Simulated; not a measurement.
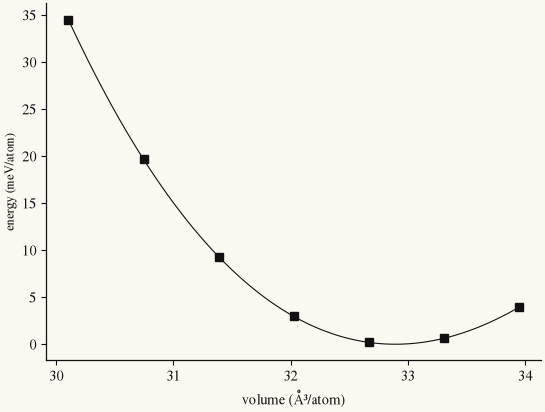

The plot gives the computed energy against volume for Cd₂TeSe, space group P-4m2 (No. 115).

The given structure:
```xyz
4
Lattice="4.4999 0.0000 0.0000 0.0000 4.4999 0.0000 0.0000 0.0000 6.3264" Properties=species:S:1:pos:R:3 pbc="T T T"
Te    0.0000    0.0000    3.1632
Cd    0.0000    2.2499    1.4697
Cd    2.2499    0.0000    4.8567
Se    2.2499    2.2499    0.0000
```

Calculation: plane-wave DFT, no spin polarisation; energies at scaled volumes of the given cell, shape and fractions fixed, counted from the fit's minimum, third-order Birch-Murnaghan fit. Level: PBE.

k mesh 6×6×4; occupations Fermi–Dirac; smearing width 0.05 eV; potentials built-in PAW; wave cutoff 420 eV; density cutoff 1680 eV.

From this curve and the settings, what does the calculation give for the pressure at the same points?

The pressure falls from 4.31 GPa at volume 30.10 Å³/atom to −1.16 GPa at 33.95 Å³/atom, and changes sign near 32.90 Å³/atom.

| volume (Å³/atom) | pressure (GPa) |
| --- | --- |
| 30.10 | 4.31 |
| 30.74 | 3.13 |
| 31.39 | 2.07 |
| 32.03 | 1.12 |
| 32.67 | 0.28 |
| 33.31 | −0.48 |
| 33.95 | −1.16 |

Limits of the calculation: shape and atomic fractions are frozen while scaling, which makes layered, chain and framework solids too stiff.

Cost: the PBE equation of state behind this (4 atoms in its input) needed 43 s (wall time) on 2 threads of Intel Xeon Platinum 8488C (Sapphire Rapids). The host was shared, and the program was a development build.
